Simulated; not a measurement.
A series of calculations on NbB₂

### Vibrations

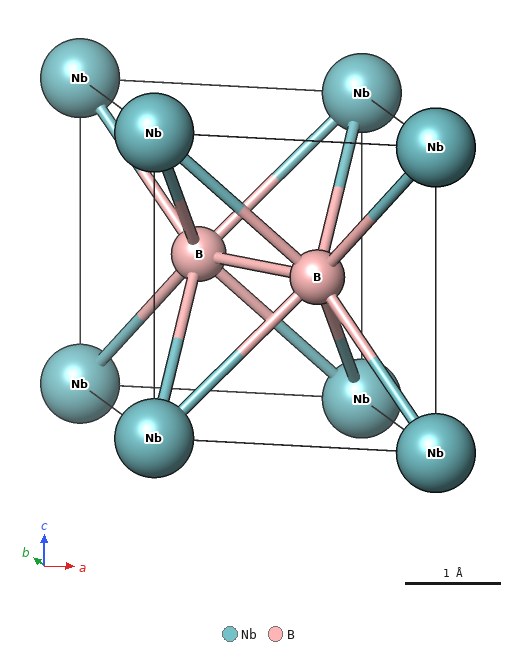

Normal modes of crystalline NbB$_{2}$, space group P6/mmm (No. 191), at the zone centre. Style: ball-and-stick. Shown: the cell of the calculation, slightly off an axis.

All numbers below come from DFT LDA, scalar-relativistic, plane waves, PAW. Settings: plane-wave cutoff 420 eV; k-point mesh 18 × 18 × 14; occupations fermi dirac; smearing width 0.15 eV; no spin polarisation.

The frequencies depend somewhat on the k-mesh and the smearing.

> Give the spectrum at this point.

The calculation's cell holds 3 atoms, so there are 6 optical modes, in 4 levels. The optical modes span E₁u + A₂u + B₁g + E₂g. No level is unstable.

```tsv
level	symmetry	frequency (cm⁻¹)	activity
1	E₁u	433	infrared-active
2	A₂u	493	infrared-active
3	B₁g	564	silent
4	E₂g	815	Raman-active
```

In this calculation the crystal has no gap, so free carriers would screen its infrared response.

The modes drawn as arrows (one member of each degenerate set):

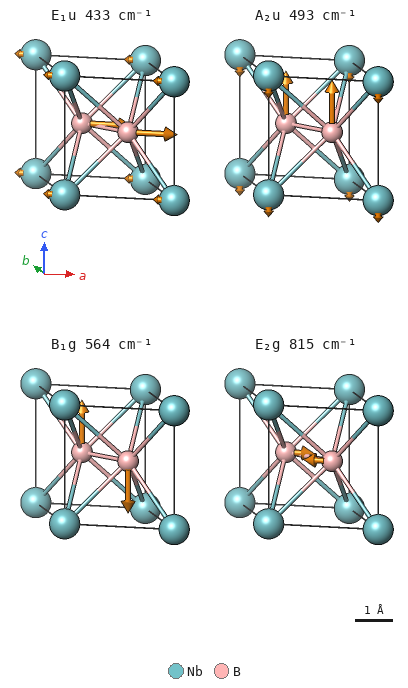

### Vibrations

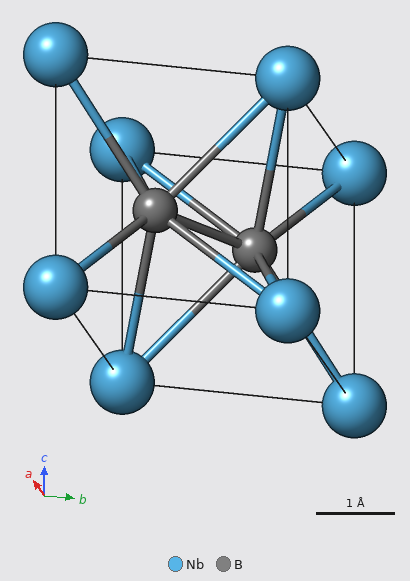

Phonons of a crystal of NbB₂ at 1.02 times its rest volume, space group P6/mmm (No. 191), at the zone centre. Style: ball-and-stick. Shown: the cell of the calculation, from a free direction.

The calculation used an electronic-structure code, DFT LDA, scalar-relativistic, plane waves, PAW. (plane-wave cutoff 420 eV; k-point mesh 18 × 18 × 14; occupations fermi dirac; smearing width 0.15 eV; no spin polarisation)

The frequencies depend somewhat on the k-mesh and the smearing.

Question: List the optical modes.

Answer: The calculation's cell holds 3 atoms, so there are 6 optical modes, in 4 levels. The optical modes span E₁u + A₂u + B₁g + E₂g. No level is unstable.

```json
{"level": "1", "symmetry": "E₁u", "frequency (cm⁻¹)": "418", "activity": "infrared-active"}
{"level": "2", "symmetry": "A₂u", "frequency (cm⁻¹)": "473", "activity": "infrared-active"}
{"level": "3", "symmetry": "B₁g", "frequency (cm⁻¹)": "551", "activity": "silent"}
{"level": "4", "symmetry": "E₂g", "frequency (cm⁻¹)": "791", "activity": "Raman-active"}
```

In this calculation the crystal has no gap, so free carriers would screen its infrared response.

The modes drawn as arrows (one member of each degenerate set):

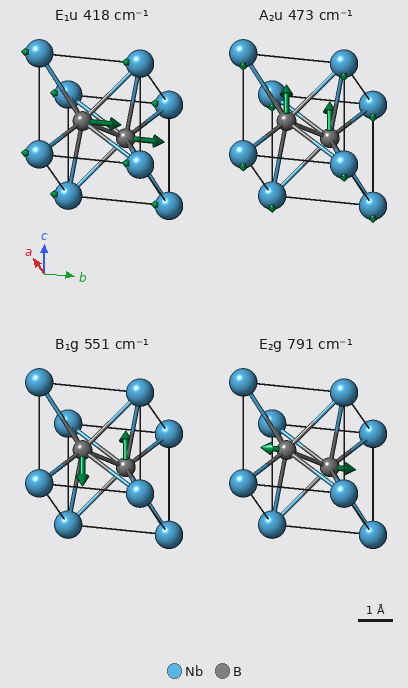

### Softest mode

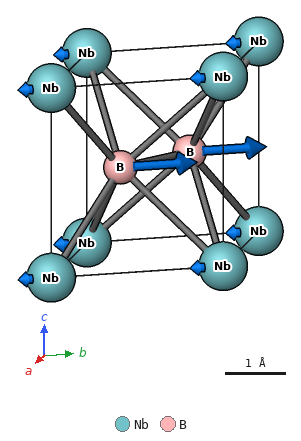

The lowest optical mode of crystalline NbB2 relaxed at 3 GPa, space group P6/mmm (No. 191), at the zone centre. The blue arrows give the relative displacements of the atoms. A ball-and-stick model of the cell of the calculation, seen slightly off an axis.

These are results of DFT LDA, scalar-relativistic, plane waves, PAW, not measurements. Settings: plane-wave cutoff 420 eV; k-point mesh 18 × 18 × 14; occupations fermi dirac; smearing width 0.15 eV; target pressure 3 GPa; no spin polarisation.

The frequencies depend somewhat on the k-mesh and the smearing.

### Is the structure stable against all modes at this point?

Yes: this softest mode has a real frequency, and so have all others here. That speaks for this wave vector alone: the rest of the zone isn't judged here. This is the E₁u mode (doubly degenerate; one member of the set is drawn) at 441 cm⁻¹, the lowest optical level, infrared-active by symmetry. The B sublattice moves against the Nb sublattice, along b; the kinetic energy is shared as B 81 %, Nb 19 %. In this calculation the crystal has no gap, so free carriers would screen its infrared response.

### Softest mode

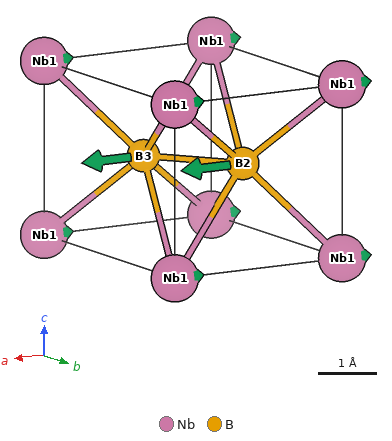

The lowest optical mode of a crystal of NbB₂ at 0.98 times its rest volume, space group P6/mmm (No. 191), at the zone centre. Displacements are drawn as green arrows; their common scale and sign are arbitrary. A ball-and-stick model of the cell of the calculation, seen from a free direction.

The calculation used an electronic-structure code, DFT LDA, scalar-relativistic, plane waves, PAW. Settings: plane-wave cutoff 420 eV; k-point mesh 18 × 18 × 14; occupations fermi dirac; smearing width 0.15 eV; no spin polarisation.

The frequencies depend somewhat on the k-mesh and the smearing.

Is the structure stable against all modes at this point?

Yes: this softest mode has a real frequency, and so have all others here. That speaks for this wave vector alone: the rest of the zone isn't judged here. This is the E₁u mode (doubly degenerate; one member of the set is drawn) at 449 cm⁻¹, the lowest optical level, infrared-active by symmetry. The B sublattice moves against the Nb sublattice, along a; the kinetic energy is shared as B 81 %, Nb 19 %. In this calculation the crystal has no gap, so free carriers would screen its infrared response.

Cost: 4 timed runs behind this (LDA phonon) needed 84 to 89 s of wall time each, on one thread of Arm Neoverse V2. Launch command: `dft run input.yaml --threads 1 --pin off --max-ram 3072MiB --backend cpu --events-out ev --progress --plain --runs-dir out`. The hosts were shared with other jobs. The program was a development build.
